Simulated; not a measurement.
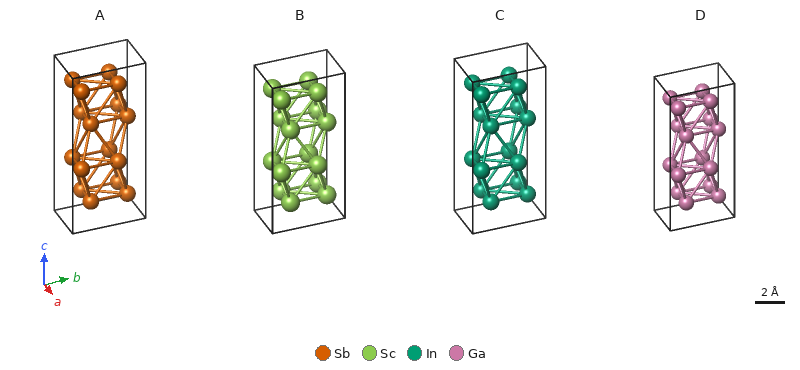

One structure type (space group P6_3/mmc for the parent) with different elements on its sites, each relaxed in cell and atoms to zero pressure (within 0.1 GPa). A ball-and-stick model of the cell of the calculation, repeated to show the pattern, seen slightly off an axis.

The calculation used DFT r2SCAN, scalar-relativistic, plane waves, PAW. Settings: plane-wave cutoff 500 eV; occupations gaussian; smearing width 0.1 eV; no spin polarisation. The k-mesh is chosen for each cell (12×12×8, 18×18×10).

Give the formulas, and rank the crystals by volume per atom, smallest first.

D = Ga (18.0 Å³), B = Sc (24.9 Å³), C = In (26.5 Å³), A = Sb (27.1 Å³).

Run times: 4 of the runs behind this (r2SCAN cell relaxation; inputs of 2 atoms) needed 36 to 82 s of wall time each, on one thread of Arm Neoverse V1. The hosts were shared, so the times are rough. The program was a development build.
